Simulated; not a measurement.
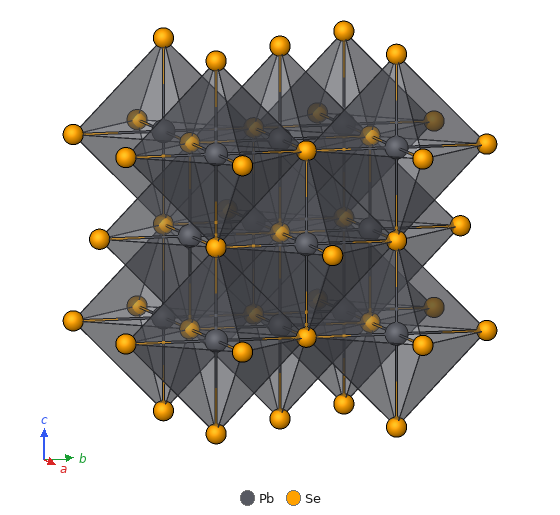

Polyhedra are drawn about Pb (bonds: Pb–Se below 3.4 Å); other atoms are plain spheres.

PbSe (space group Fm-3m, No. 225). Coordinates: the end point of a relaxation with DFT PBEsol, scalar-relativistic, plane waves, PAW.

Sharing among the drawn polyhedra:

```tsv
site	polyhedron	corner-sharing neighbours	edge-sharing	face-sharing	bond (Å)
Pb	PbSe6 octahedron	6	12	0	3.05
```

They form a three-dimensional framework of corner- and edge-sharing octahedra.

The PBEsol cell relaxation behind this needed 4.9 s of wall time on one thread of Intel Xeon Platinum 8488C (Sapphire Rapids). Shared host; development build.
